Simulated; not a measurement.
## Phonon calculation of Li (part 2 of 2)

The same run, continued: Li (Fm-3m, 1 atom in the cell); DFT, PBEsol, all-electron LAPW, scalar-relativistic; harmonic phonons by finite displacements, no spin polarisation; 20×20×20 k-mesh, Fermi–Dirac smearing of 0.05 eV. The structure derives from an entry of the Crystallography Open Database.

Geometry of the input (Å; fractional positions):
```
0.0000  2.1593  2.1593
2.1593  0.0000  2.1593
2.1593  2.1593  0.0000
Li 0.0000  0.0000  0.0000
```

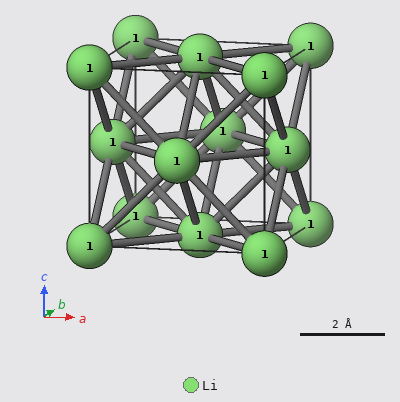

Figure 1. The structure as given in the input (ball-and-stick view of the cell 4 times as large as that of the calculation, set on its symmetry axes, seen slightly off an axis; atoms are numbered from 1 in the order of the input).

The program's output, continued:
```
SCF iter   1: F=—  HF=-812.012908 eV  |F-HF|=—  |Δ(HF+E_count)|=         —  Δρ=1.48e-4  dr2=2.51e-4  ethr=2.09e-6  ⟨swp⟩=5.8  Hψ=104771  notcnv=0
preconditioner: auto → none  [metal: Δε(μ)=0.061 eV  Ē_g=10.554 eV  σ=0.050 eV  W_gap=0.28  n_scr=4 (ndim 8)  ℏωp=8.3 eV  f_vac=0.000  D(μ)=1.79/eV (n_scr^D=4)]
SCF iter   2: F=—  HF=-812.013090 eV  |F-HF|=—  |Δ(HF+E_count)|=   1.82e-4  Δρ=3.65e-4  dr2=1.81e-3  ethr=2.09e-6  ⟨swp⟩=2.0  Hψ=29480  notcnv=0  recentre
iter 3 solved again at ethr=3.41e-8 eV; its pass at ethr=2.09e-6 eV (dr2=4.09e-6 eV) is discarded
SCF iter   3: F=—  HF=-812.012877 eV  |F-HF|=—  |Δ(HF+E_count)|=   2.13e-4  Δρ=2.69e-5  dr2=4.09e-6  ethr=3.41e-8  ⟨swp⟩=2.0  Hψ=48286  notcnv=0
SCF iter   4: F=—  HF=-812.012876 eV  |F-HF|=—  |Δ(HF+E_count)|=   7.91e-7  Δρ=2.60e-6  dr2=1.22e-8  ethr=3.41e-8  ⟨swp⟩=2.0  Hψ=29453  notcnv=0
SCF iter   5: F=—  HF=-812.012876 eV  |F-HF|=—  |Δ(HF+E_count)|=   9.43e-9  Δρ=2.58e-6  dr2=8.02e-8  ethr=1.02e-10  ⟨swp⟩=2.0  Hψ=29453  notcnv=0
SCF iter   6: F=—  HF=-812.012876 eV  |F-HF|=—  |Δ(HF+E_count)|=   5.23e-9  Δρ=1.71e-6  dr2=3.46e-8  ethr=1.02e-10  ⟨swp⟩=2.0  Hψ=29453  notcnv=0
SCF iter   7: F=—  HF=-812.012876 eV  |F-HF|=—  |Δ(HF+E_count)|=   3.32e-9  Δρ=6.83e-7  dr2=5.46e-9  ethr=1.02e-10  ⟨swp⟩=2.0  Hψ=29453  notcnv=0
SCF iter   8: F=-812.012876 eV  HF=-812.012876 eV  |F-HF|=1.93e-10  |Δ(HF+E_count)|=  6.00e-10  Δρ=1.38e-7  dr2=2.16e-10  ethr=4.55e-11  ⟨swp⟩=2.0  Hψ=29453  notcnv=0
SCF 10 converged in 8 iterations: F = -812.012876 eV  dr2 = 2.16e-10
Basis set: ecut = 84.44956569620678 eV, 131 PW (Γ), FFT grids on a1, a2, 2a1−a2+a3, exchange–correlation at level 2
k-points: 183 of 2000
iter 1 solved again at ethr=2.29e-5 eV; its pass at ethr=1.00e-1 eV (dr2=2.75e-3 eV) is discarded
SCF iter   1: F=—  HF=-812.017728 eV  |F-HF|=—  |Δ(HF+E_count)|=         —  Δρ=1.82e-3  dr2=2.75e-3  ethr=2.29e-5  ⟨swp⟩=4.6  Hψ=31376  notcnv=0
preconditioner: auto → Kerker (q_TF=auto, 1.986 Å⁻¹)  [metal: Δε(μ)=0.063 eV  Ē_g=10.560 eV  σ=0.050 eV  W_gap=0.29  n_scr=10 (ndim 8)  ℏωp=8.3 eV  f_vac=0.000  D(μ)=1.80/eV (n_scr^D=10)]
SCF iter   2: F=—  HF=-812.013717 eV  |F-HF|=—  |Δ(HF+E_count)|=   4.01e-3  Δρ=1.15e-3  dr2=1.20e-3  ethr=2.29e-5  ⟨swp⟩=2.0  Hψ=10151  notcnv=0  defer=1
iter 3 solved again at ethr=9.42e-7 eV; its pass at ethr=1.00e-5 eV (dr2=1.13e-4 eV) is discarded
SCF iter   3: F=—  HF=-812.012889 eV  |F-HF|=—  |Δ(HF+E_count)|=   8.28e-4  Δρ=3.21e-4  dr2=1.13e-4  ethr=9.42e-7  ⟨swp⟩=2.0  Hψ=16640  notcnv=0
SCF iter   4: F=—  HF=-812.012920 eV  |F-HF|=—  |Δ(HF+E_count)|=   3.09e-5  Δρ=7.31e-5  dr2=6.09e-6  ethr=9.41e-7  ⟨swp⟩=2.0  Hψ=10149  notcnv=0
SCF iter   5: F=—  HF=-812.012922 eV  |F-HF|=—  |Δ(HF+E_count)|=   1.80e-6  Δρ=4.34e-6  dr2=8.32e-9  ethr=5.07e-8  ⟨swp⟩=2.0  Hψ=10149  notcnv=0
SCF iter   6: F=-812.012922 eV  HF=-812.012922 eV  |F-HF|=7.64e-11  |Δ(HF+E_count)|=   3.36e-9  Δρ=5.99e-7  dr2=1.56e-10  ethr=6.93e-11  ⟨swp⟩=2.3  Hψ=10240  notcnv=0
SCF 11 converged in 6 iterations: F = -812.012922 eV  dr2 = 1.56e-10
k-points: 308 of 2000 (time reversal used)
iter 1 solved again at ethr=2.26e-7 eV; its pass at ethr=1.00e-1 eV (dr2=2.72e-5 eV) is discarded
SCF iter   1: F=—  HF=-812.012850 eV  |F-HF|=—  |Δ(HF+E_count)|=         —  Δρ=9.94e-5  dr2=2.69e-5  ethr=2.26e-7  ⟨swp⟩=7.2  Hψ=63858  notcnv=0
preconditioner: auto → Kerker (q_TF=auto, 1.986 Å⁻¹)  [metal: Δε(μ)=0.061 eV  Ē_g=10.555 eV  σ=0.050 eV  W_gap=0.28  n_scr=10 (ndim 8)  ℏωp=8.3 eV  f_vac=0.000  D(μ)=1.79/eV (n_scr^D=10)]
SCF iter   2: F=—  HF=-812.012846 eV  |F-HF|=—  |Δ(HF+E_count)|=   4.48e-6  Δρ=6.83e-5  dr2=1.27e-5  ethr=2.24e-7  ⟨swp⟩=2.0  Hψ=17082  notcnv=0
iter 3 solved again at ethr=2.37e-9 eV; its pass at ethr=1.06e-7 eV (dr2=2.84e-7 eV) is discarded
SCF iter   3: F=—  HF=-812.012842 eV  |F-HF|=—  |Δ(HF+E_count)|=   3.84e-6  Δρ=1.03e-5  dr2=2.84e-7  ethr=2.37e-9  ⟨swp⟩=2.0  Hψ=28004  notcnv=0
SCF iter   4: F=-812.012842 eV  HF=-812.012842 eV  |F-HF|=5.73e-11  |Δ(HF+E_count)|=   7.69e-8  Δρ=4.81e-7  dr2=1.88e-10  ethr=2.37e-9  ⟨swp⟩=2.0  Hψ=17082  notcnv=0
SCF 12 converged in 4 iterations: F = -812.012842 eV  dr2 = 1.88e-10
Symmetry: 8 space group operations
k-points: 183 of 2000 (time reversal used)
iter 1 solved again at ethr=4.96e-7 eV; its pass at ethr=1.00e-1 eV (dr2=5.95e-5 eV) is discarded
SCF iter   1: F=—  HF=-812.012870 eV  |F-HF|=—  |Δ(HF+E_count)|=         —  Δρ=1.36e-4  dr2=5.93e-5  ethr=4.96e-7  ⟨swp⟩=6.7  Hψ=36497  notcnv=0
preconditioner: auto → Kerker (q_TF=auto, 1.986 Å⁻¹)  [metal: Δε(μ)=0.062 eV  Ē_g=10.555 eV  σ=0.050 eV  W_gap=0.28  n_scr=10 (ndim 8)  ℏωp=8.3 eV  f_vac=0.000  D(μ)=1.79/eV (n_scr^D=10)]
SCF iter   2: F=—  HF=-812.012860 eV  |F-HF|=—  |Δ(HF+E_count)|=   1.01e-5  Δρ=9.25e-5  dr2=2.73e-5  ethr=4.94e-7  ⟨swp⟩=2.0  Hψ=10150  notcnv=0
iter 3 solved again at ethr=4.02e-9 eV; its pass at ethr=2.28e-7 eV (dr2=4.82e-7 eV) is discarded
SCF iter   3: F=—  HF=-812.012852 eV  |F-HF|=—  |Δ(HF+E_count)|=   8.34e-6  Δρ=1.24e-5  dr2=4.82e-7  ethr=4.02e-9  ⟨swp⟩=2.0  Hψ=16640  notcnv=0
SCF iter   4: F=-812.012851 eV  HF=-812.012851 eV  |F-HF|=7.56e-11  |Δ(HF+E_count)|=   1.36e-7  Δρ=5.06e-7  dr2=1.77e-10  ethr=4.02e-9  ⟨swp⟩=2.0  Hψ=10150  notcnv=0
SCF 13 converged in 4 iterations: F = -812.012851 eV  dr2 = 1.77e-10
SCF converged after 5 iterations
Free energy (F): -812.012922 eV
Harris-Foulkes:  -812.012922 eV  (|F-HF|=2.55e-10)
Internal energy: -811.997781 eV  (E = F + TS)
E sigma→0 (E₀):  -812.005352 eV
Entropy (-TS):   -0.015140 eV (-3.785 meV/atom)
Fermi energy:    0.935010 eV
--- Per-component energies (eV) ---
  E_band       = -361.833133
  E_kinetic    = 804.591240
  E_xc         = -195.500267
  E_electrostatic = -1421.088754  (all electrons and nuclei)
  E_smearing   = -0.015140  (= −TS)
  E_closure    = 0.000000  (closes the sum)
  E_atoms      = -804.130755  (free atoms, spherical and without spin; not in F)
  Σ components = -812.012922   (vs F -812.012922, Δ=0.00e0)
  Basis errors (estimates in eV, not in F): energy 1.7e-4 per atom: plane waves 1.7e-4 (8.7e-5 summed), levels above the bands 3.1e-134, relativity 2.2e-9, radial functions 9.8e-7, core shells 0.0e0; eigenvalues (radial functions only) 1.6e-4; not estimated: angular momenta, meshes, grids; target (lapw.basis_error) 5.0e-4; muffin-tin radii Li 1.481 Å
--- Forces (eV/Å), atoms counted from 1 ---
  atom   1  Li     0.00000000    -0.00000000     0.00000000
  atom   2  Li     0.00000000    -0.00000000    -0.00000000
  atom   3  Li     0.00000000    -0.00000000     0.00000000
  atom   4  Li     0.00000000    -0.00000000     0.00000000
  max |Σ_I F_I| component: 3.33e-26 eV/Å
--- Band table (eV; the first three rows and the last of 531) ---
  k-point 0: bands = ["-45.0174", "-44.9979", "-44.9948", "-44.9948", "-2.6444", "0.9091", "1.4303", "1.4303", "3.8680", "5.3154", "5.3154", "9.4440", "9.4440", "10.8127", "10.8127", "13.6668", "13.6668", "15.0095", "15.0095", "15.4122", "15.4122", "15.4122", "17.5633", "17.5633"]
  k-point 1: bands = ["-45.0157", "-44.9990", "-44.9972", "-44.9930", "-2.4802", "-0.0031", "1.0869", "2.7867", "3.9725", "4.0994", "7.0637", "8.0033", "10.8285", "11.2046", "11.6021", "12.3921", "13.0375", "14.0321", "14.5374", "15.0252", "15.1751", "15.3951", "16.0026", "17.7186"]
  k-point 2: bands = ["-45.0111", "-45.0049", "-44.9954", "-44.9936", "-1.9856", "-1.1580", "1.6065", "2.4047", "4.2444", "4.3571", "8.0018", "9.1627", "9.8792", "11.2446", "11.5617", "11.9963", "12.0261", "13.1534", "14.0665", "15.1847", "15.4068", "15.4220", "15.6159", "16.8198"]
  k-point 530: bands = ["-44.9973", "-44.9966", "-44.9930", "-44.9923", "0.8237", "1.2426", "1.7871", "2.3754", "4.0208", "4.6200", "5.8316", "6.7041", "7.5942", "8.2030", "9.7156", "9.7769", "11.8969", "11.9216", "12.3357", "12.4762", "13.5444", "14.2957", "15.7381", "15.8161"]
--- Phonons: 8 displaced members + 5 references (amplitude of the first 0.01 Å, Σ member SCF iterations 42) ---
  ASR residual: 1.141e-5 → 0.000e0 eV/Å²; symmetrization residual: 8.721e-5 eV/Å²
  largest component of a force at the reference: 1.1e-26 eV/Å
  ASR residual per site (eV/Å²): 1.14e-5
  Γ frequencies (cm⁻¹): 0.00 0.00 0.00
--- Phonons (by wavevector): 8 wavevectors in 5 supercells ---
  supercell 1 (4 cells, vectors [1, 0, 0], [0, 2, -1], [0, -4, 4] in multiples of the cell's): 2 displaced members by 0.01 Å; free energy -812.012922 eV; taken off its force constants: by the sum rule 1.1e-5, by the symmetrisation 8.7e-5 eV/Å²
  symmetry images taken by strict's conditions (phonons.symmetry_images: auto; settled by no image being taken that strict refuses)
  supercell 2 (4 cells, vectors [1, 0, 0], [-1, 1, 1], [0, 0, 4] in multiples of the cell's): 2 displaced members by 0.01 Å; free energy -812.012922 eV; taken off its force constants: by the sum rule 7.9e-6, by the symmetrisation 4.4e-16 eV/Å²; Γ matrix within 1.9e-17 eV/Å² of supercell 1's
  symmetry images taken by strict's conditions (phonons.symmetry_images: auto; settled by no image being taken that strict refuses)
  supercell 3 (4 cells, vectors [1, 0, 0], [0, 1, 0], [0, 0, 4] in multiples of the cell's): 1 displaced member by 0.01 Å; free energy -812.012922 eV; taken off its force constants: by the sum rule 3.2e-6, by the symmetrisation 2.2e-16 eV/Å²; Γ matrix within 8.2e-33 eV/Å² of supercell 1's
  symmetry images taken by strict's conditions (phonons.symmetry_images: auto; settled by no image being taken that strict refuses)
  supercell 4 (4 cells, vectors [1, 0, 0], [0, 1, -1], [0, 0, 4] in multiples of the cell's): 1 displaced member by 0.01 Å; free energy -812.012922 eV; taken off its force constants: by the sum rule 1.1e-6, by the symmetrisation 2.2e-16 eV/Å²; Γ matrix within 9.3e-17 eV/Å² of supercell 1's
  symmetry images taken by strict's conditions (phonons.symmetry_images: auto; settled by no image being taken that strict refuses)
  supercell 5 (4 cells, vectors [0, 1, -2], [-1, 1, 1], [0, 0, 4] in multiples of the cell's): 2 displaced members by 0.01 Å; free energy -812.012922 eV; taken off its force constants: by the sum rule 4.4e-6, by the symmetrisation 4.4e-16 eV/Å²; Γ matrix within 9.3e-17 eV/Å² of supercell 1's
  symmetry images taken by strict's conditions (phonons.symmetry_images: auto; settled by no image being taken that strict refuses)
  q = [0.0000, 0.0000, 0.0000] (star 1, supercell 1; hermiticity 0.00e0, symmetrization 2.01e-17): -0.00 -0.00 -0.00
  q = [0.0000, 0.0000, 0.2500] (star 8, supercell 3; hermiticity 0.00e0, symmetrization 7.67e-16): 86.41 86.41 232.93
  q = [0.0000, 0.0000, -0.5000] (star 4, supercell 1; hermiticity 2.48e-16, symmetrization 1.95e-5): 127.60 127.60 318.52
  q = [0.0000, 0.2500, 0.2500] (star 6, supercell 4; hermiticity 1.01e-51, symmetrization 1.68e-16): 162.21 162.21 207.99
  q = [0.0000, 0.2500, -0.5000] (star 24, supercell 1; hermiticity 4.02e-16, symmetrization 1.61e-16): 184.66 244.32 312.11
  q = [0.0000, 0.2500, -0.2500] (star 12, supercell 2; hermiticity 5.50e-17, symmetrization 2.69e-16): 127.66 263.08 272.91
  q = [0.0000, -0.5000, -0.5000] (star 3, supercell 2; hermiticity 4.23e-16, symmetrization 6.59e-6): 241.86 241.86 347.52
  q = [0.2500, -0.5000, -0.2500] (star 6, supercell 5; hermiticity 1.39e-16, symmetrization 2.78e-16): 222.70 309.58 309.58
  joined force constants: q→R imaginary residual 0.00e0
  density of states and harmonic sums: on the 28×28×28 q-mesh, interpolated from the force constants of a 4×4×4 supercell (no non-analytic term)
  largest difference from the sums on the solved wave vectors: F 8.80e-3 eV, S 1.25e-5 and C_V 3.70e-6 eV/K
  zero-point energy: 0.040912 eV/cell   skipped modes (ω ≤ 0): 8, of them read as no rigid motion or as one in doubt: 5 (3.827e-3 modes/cell left out, lowest -21.64 cm⁻¹)   left out of the sums: 1.32e-3 of the cell's modes: C_V's classical limit lies that fraction below 3 k_B per atom; for a crystal, a wire or a layer, F and S can be off by more, and a phonons.interpolated_qmesh denser along its periods is the remedy for the sampling
```

File phthermo.tsv:
```
# format = dft-phthermo/1
# interpolated_qmesh = 28 28 28
# force_constants_supercell = 4 4 4
# non_analytic_term = not included (the non-analytic LO-TO correction is not applied to the interpolated dynamical matrix; polar crystals: no LO-TO splitting at GAMMA, and LO and other optical branches, acoustic branches and sound speeds, and with them the density of states and the thermodynamics, can be off between the wave vectors that the force constants were sampled on, most near GAMMA; a larger extent of the force constants narrows that region and is not shown to mend the acoustic slopes)
# zero_point_energy_ev = 4.0912067205e-2
# n_skipped_modes = 8
# share_of_modes_left_out = 1.3210641399e-3
# vibrations_at_or_below_zero_n_entries = 5
# vibrations_at_or_below_zero_modes_per_cell = 3.8265306122e-3
# vibrations_at_or_below_zero_lowest_omega_inv_cm = -21.644
# rigid_motions_known_by = geometry
# t_k	f_vib_ev	s_ev_per_k	c_v_ev_per_k
0.0000	4.0912067205e-2	0.0000000000e0	0.0000000000e0
100.0000	3.8716601350e-2	6.8177370379e-5	1.2356347286e-4
200.0000	2.5837610449e-2	1.8561697465e-4	2.0771161200e-4
300.0000	2.5590741630e-3	2.7561599165e-4	2.3355911793e-4
400.0000	-2.8582475622e-2	3.4441060888e-4	2.4384560432e-4
500.0000	-6.5866970722e-2	3.9942052029e-4	2.4885512102e-4
600.0000	-1.0815613985e-1	4.4506125531e-4	2.5164590100e-4
700.0000	-1.5465654041e-1	4.8399072964e-4	2.5335299061e-4
800.0000	-2.0478751502e-1	5.1789917709e-4	2.5447091674e-4
900.0000	-2.5810711063e-1	5.4791868534e-4	2.5524194038e-4
1000.0000	-3.1426825753e-1	5.7484128959e-4	2.5579574933e-4
```

Summary:

```csv
quantity,value
outcome,converged
space group (tolerance 0.01 Å),Fm-3m (225)
electrons in bands,12
free energy,−812.0129 eV
Fermi energy,0.935 eV
largest force (length of the vector),under 0.001 eV/Å
wall time,5.7 min (CPU time 11 min)
peak memory,1.5 GiB
```

Hardware used: 2 threads of Intel Xeon Platinum 8375C (Ice Lake). The host was shared with other jobs. The program was a development build.
